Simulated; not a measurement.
TaSi2: several calculations on one system

Part 1: Relaxation

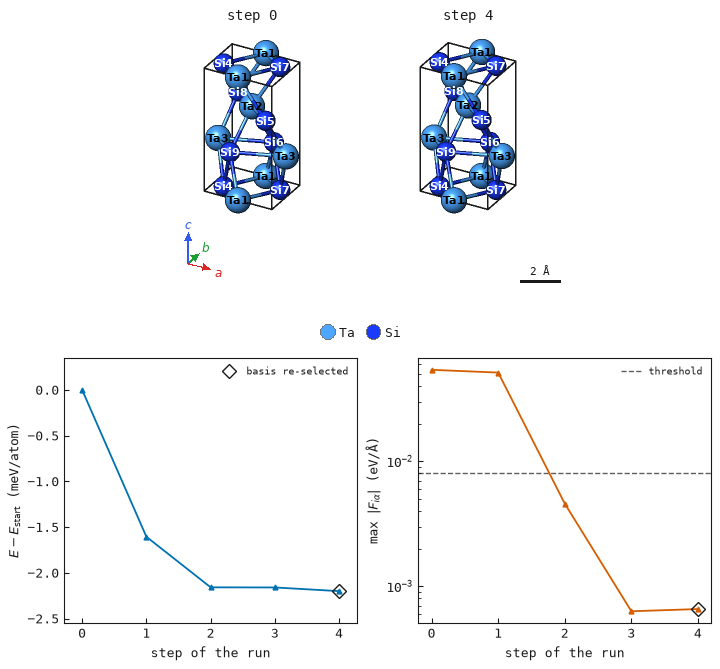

First and last geometry of a relaxation of a crystal of TaSi2 (set up in P6_422), with the history of the run. A ball-and-stick model of the cell of the calculation, seen slightly off an axis.

Case: biaxial strain in the a-b plane of +4.0 %; c and atoms relaxed.

All numbers below come from DFT PBEsol, scalar-relativistic, plane waves, PAW. Set-up: plane-wave cutoff 420 eV; k-point mesh 12 × 12 × 6; occupations gaussian; smearing width 0.1 eV; no spin polarisation; cell relaxed at fixed a, b, gamma; force threshold 0.008 eV/Å; at most 40 steps.

Read the history and describe the run.

It converged. No atom moves by more than 0.005 Å relative to the cell. Cell: a = b unchanged at 4.951 Å, c 6.399 → 6.461 Å (+1.0 %). Volume +1.0 %. Among the contacts that change: Ta1–Si5 2.588 → 2.606 Å, Si4–Si5 2.529 → 2.545 Å, Ta1–Ta2 3.268 → 3.281 Å. The space group stays P6_422 (No. 181). Over 3 accepted moves (4 points after the start) the energy falls by 2.2 meV per atom. The largest force component goes from 0.054 to 0.00066 eV/Å. Pressure: −7.30 GPa at the start and −9.28 GPa at the end. At 1 point the geometry stayed and the basis and grid were re-selected for the new cell (energy shift of less than 0.05 meV per atom at most each time). The run took 35 s on 2 threads of AMD EPYC 9R45 (Zen 5), with other jobs on the host, peak memory 0.68 GiB.

```csv
step,"E − E(0), meV/atom","largest force component, eV/Å","pressure, GPa","volume, Å³/atom",note
0,0.00,0.0539,-7.30,15.096,
1,-1.61,0.0512,-10.18,15.311,
2,-2.16,0.0046,-9.31,15.244,
3,-2.16,0.0006,-9.29,15.242,
4,-2.20,0.0007,-9.28,15.242,"same geometry, new basis"
```

Part 2: Relaxation

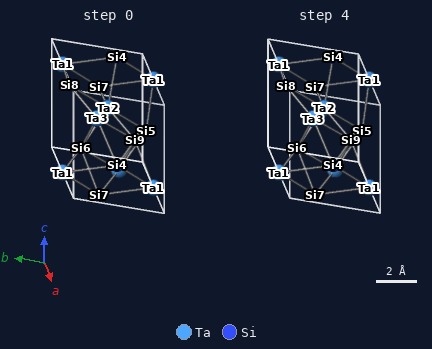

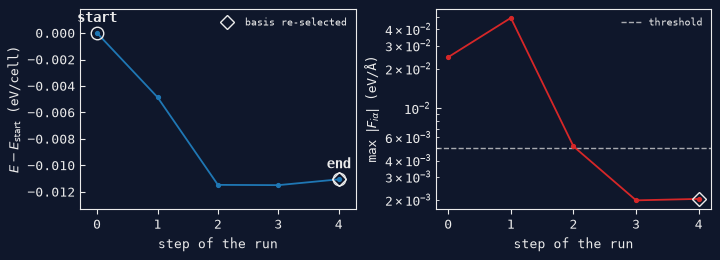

First and last geometry of a relaxation of a crystal of TaSi₂ (set up in P6_422), with the history of the run. Style: ball-and-stick. Shown: the cell of the calculation, from a free direction.

The calculation used an electronic-structure code, DFT PBEsol, scalar-relativistic, plane waves, PAW. Settings: plane-wave cutoff 420 eV; k-point mesh 12 × 12 × 6; occupations gaussian; smearing width 0.1 eV; no spin polarisation; cell and atoms relaxed; force threshold 0.005 eV/Å; at most 80 steps.

> Read the history and describe the run.

It converged. After 3 accepted moves (4 points after the start) the energy has fallen by 11.1 meV per cell of the calculation. The largest force component goes from 0.025 to 0.002 eV/Å. Pressure: −2.21 GPa at the start and −0.01 GPa at the end. The SCF was repeated once at an unchanged geometry on a basis and grid sized afresh for the cell, which shifted the energy by 0.4 meV per cell of the calculation at most. The atoms keep their places relative to the cell (all moves are under 0.005 Å). The drawn cell changes as follows: a = b 4.784 → 4.761 Å (−0.5 %), c 6.570 → 6.556 Å (−0.2 %); the volume changes by −1.2 %. Near-neighbour distances that change, for instance: Ta1–Si4 2.826 → 2.810 Å, Ta1–Si4 (another image) 2.731 → 2.719 Å, Ta1–Ta2 3.243 → 3.232 Å, Ta1–Si5 2.607 → 2.599 Å. The space group stays P6_422 (No. 181). The run took 33 s on 2 threads of AMD EPYC 9R45 (Zen 5), with other jobs on the host, peak memory 0.66 GiB.

```csv
step,"E − E(0), meV/atom","largest force component, eV/Å","pressure, GPa","volume, Å³/atom",note
0,0.00,0.0245,-2.21,14.468,
1,-0.54,0.0488,1.71,14.174,
2,-1.27,0.0051,-0.05,14.303,
3,-1.28,0.0020,-0.01,14.300,
4,-1.23,0.0020,-0.01,14.300,"same geometry, new basis"
```

Part 3: Series

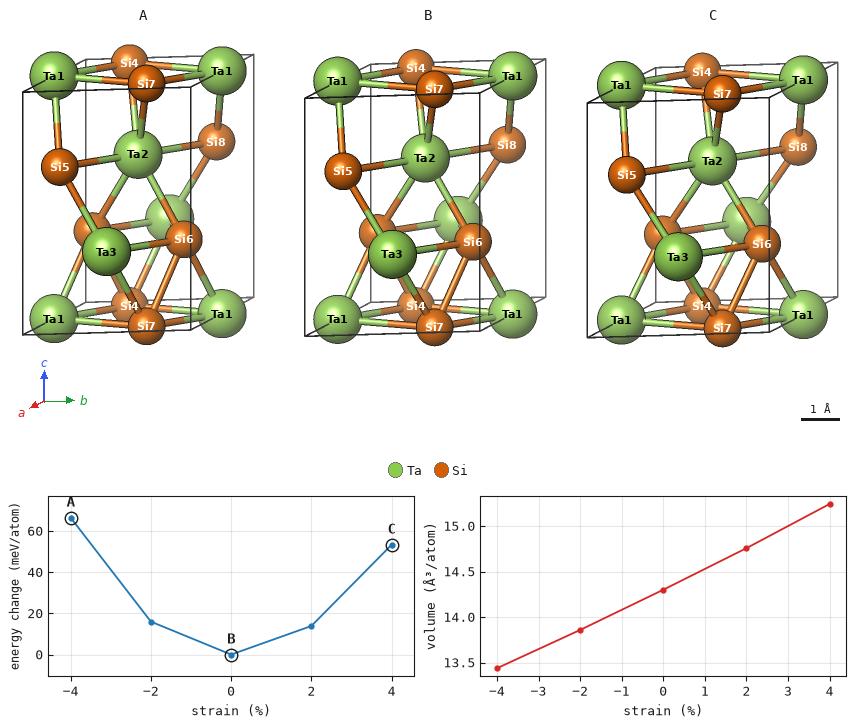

Members of a series of calculations on solid TaSi2 (set up in P6_422), marked on the first curve. A ball-and-stick model of the cell of the calculation, seen slightly off an axis.

Level of theory: DFT PBEsol, scalar-relativistic, plane waves, PAW. (plane-wave cutoff 420 eV; k-point mesh 12 × 12 × 6; occupations gaussian; smearing width 0.1 eV; no spin polarisation)

Describe the series.

Answer. Biaxial strain in the a–b plane, c and atoms relaxed. A (strain −4.0 %): energy change 66.5 meV/atom, volume 13.44 Å³ per atom. B (strain 0.0 %): energy change 0.0 meV/atom, volume 14.30 Å³ per atom. C (strain 4.0 %): energy change 53.3 meV/atom, volume 15.24 Å³ per atom. The rest compares A with C. The volume changes by +13.4 %, with a = b 4.571 → 4.951 Å (+8.3 %), c 6.685 → 6.461 Å (−3.3 %). Among the bonded contacts that change: Si–Ta 2.683 → 2.932 Å, Si–Ta 2.617 → 2.823 Å, Si–Si 2.551 → 2.713 Å.
